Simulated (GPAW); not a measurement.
This input was run:

```python
import numpy as np
from ase import Atoms
from ase.dft.bandgap import bandgap
from ase.io import write
from ase.units import GPa
from gpaw import GPAW, PW
from gpaw.spinorbit import soc_eigenstates

atoms = Atoms(['Zr', 'S', 'S'],
              cell=[[3.6913825498, 0.0, 0.0],
                    [-1.8456912749, 3.1968310632, 0.0],
                    [0.0, 0.0, 6.04107701]],
              scaled_positions=[[0.0, 0.0, 0.0],
                                [0.3333333333, 0.6666666667, 0.23790997],
                                [0.6666666667, 0.3333333333, 0.76209003]],
              pbc=True)

calc = GPAW(mode=PW(600),
            xc='PBE',
            kpts={'size': (6, 6, 4), 'gamma': True},
            occupations={'name': 'fermi-dirac', 'width': 0.05},
            nbands=24,
            convergence={'density': 1e-05, 'energy': 1e-05},
            maxiter=150,
            txt='gpaw.txt')
atoms.calc = calc
energy = atoms.get_potential_energy()
forces = atoms.get_forces()
stress = atoms.get_stress()
calc.write('gs.gpw')
write('result.traj', atoms)
print(f'Energy: {energy:.6f} eV')
print('Forces (eV/A):')
print(forces.round(4))
print('Stress (GPa):', (stress / GPa).round(3))
print('Fermi level:', round(calc.get_fermi_level(), 4), 'eV')
print(f'Gap: {bandgap(calc)[0]:.4f} eV, direct: {bandgap(calc, direct=True)[0]:.4f} eV')

path = atoms.cell.bandpath('GMKGALHA,LM,KH', npoints=60, eps=1e-4)
bs_calc = calc.fixed_density(kpts=path, symmetry='off', nbands=39,
                             convergence={'bands': 'CBM+6.0', 'eigenstates': 1e-6}, txt='bands.txt')
bs = bs_calc.band_structure()
bs.write('bs.json')
print(f'Gap on the path: {bandgap(bs_calc)[0]:.4f} eV')

soc = soc_eigenstates(bs_calc, theta=90, phi=0)
np.savetxt('soc_bands.dat', soc.eigenvalues(), fmt='%.4f')
mesh = soc_eigenstates('gs.gpw', theta=90, phi=0)
np.savetxt('soc_mesh.dat', mesh.eigenvalues(), fmt='%.4f')
print('Fermi level with spin-orbit coupling:', round(mesh.fermi_level, 4), 'eV')
```

System: CdI2-type ZrS$_{2}$, space group P-3m1 (No. 164), 3 atoms in the cell.

GPAW; PBE, GPAW PAW data sets (gpaw-data 1.2.1), spin-orbit coupling, no magnetisation, 6×6×4 k mesh, 600 eV cutoff, Fermi-Dirac smearing of 0.05 eV.

What does the calculation give for the electronic structure? The path is Γ–M–K–Γ–A–L–H–A|L–M|K–H.

The bands leave a gap. The gap along this path is 1.02 eV and indirect, from the valence-band top between K and Γ to the conduction-band bottom at L; the smallest direct gap is 1.60 eV, at Γ. At Γ the top valence band lies only 0.03 eV lower. The top valence band spans 1.8 eV and the lowest conduction band 1.3 eV. The direct gaps are 4.02 eV at H, 2.35 eV at M and 1.60 eV at Γ.

Spin-orbit coupling was added after a scalar SCF, so levels and gaps hold it while energy, forces, pressure and moments don't. This program's spin-orbit splittings come out too wide for heavy elements. LDA, GGA and most meta-GGA functionals understate gaps. The cell is a database's computed one.

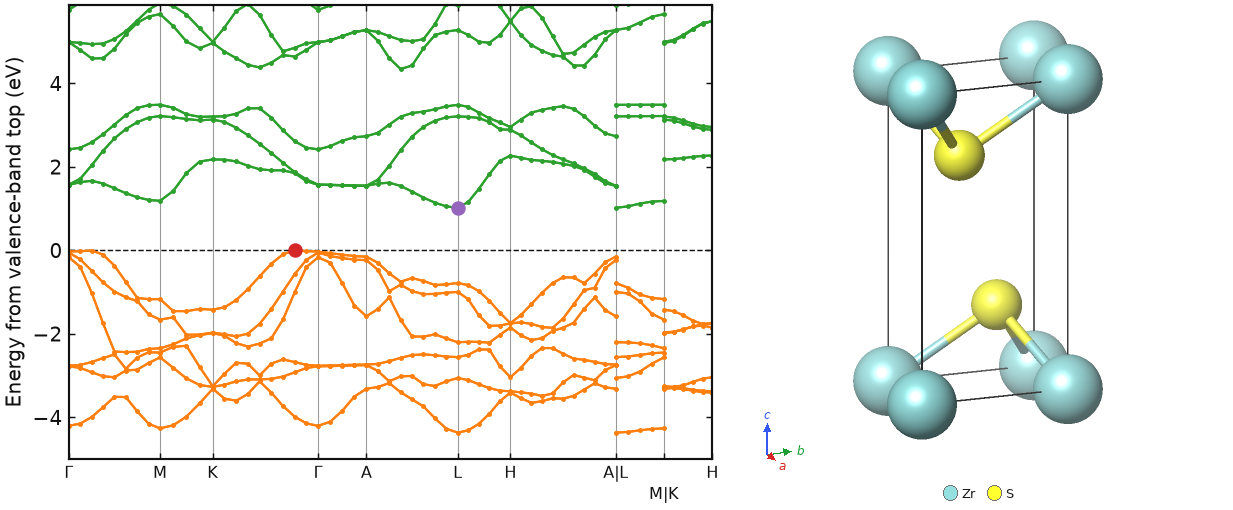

Band structure, beside the structure. Energies are counted from the top of the valence band.

Timing: the PBE band structure behind this (3 atoms in its input) took 66 s of wall time on one thread of Arm Neoverse V2. The host was shared, so the time is rough.
